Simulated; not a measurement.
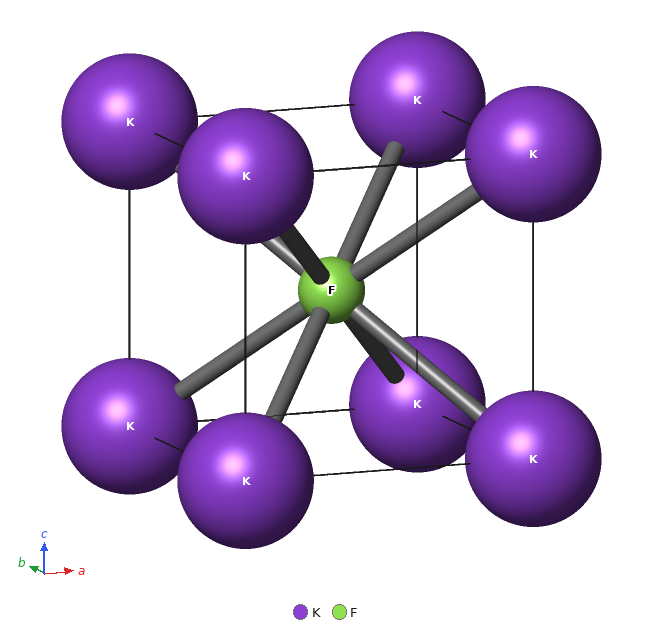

Shown here is a ball-and-stick view of the crystal, taken slightly off an axis. The edges of the conventional unit cell are marked.

KF, space group Pm-3m (No. 221), a = 3.40 Å, b = 3.40 Å, c = 3.40 Å, α = 90.00°, β = 90.00°, γ = 90.00°.

The numbers come from an electronic-structure code, DFT PBE, scalar-relativistic, plane waves, PAW, using wavefunction cutoff 420 eV, k-grid 8×8×8, Gaussian smearing of 0.02 eV, no spin polarisation.

Q: Metal or not?

A: An insulator at this level, with a gap of 5.48 eV on the k-mesh (the true edges may lie between mesh points, so the gap can be somewhat smaller).

Q: State the hydrostatic pressure.

A: The computed pressure is -3.1 GPa (stretched: it would shrink).

Origin of the cell: a structure listed in the Materials Project. The cell was then strained or its atoms displaced on purpose. It was the input of a calculation with the program.

Time and hardware: the PBE single point behind this (2 atoms in its input) took 2.6 s on one thread (processor not recorded). Command: `dft run input.yaml --threads 1 --pin off --max-ram 1331MiB --backend cpu --events-out ev --progress --plain --runs-dir out`. The program was a development build.
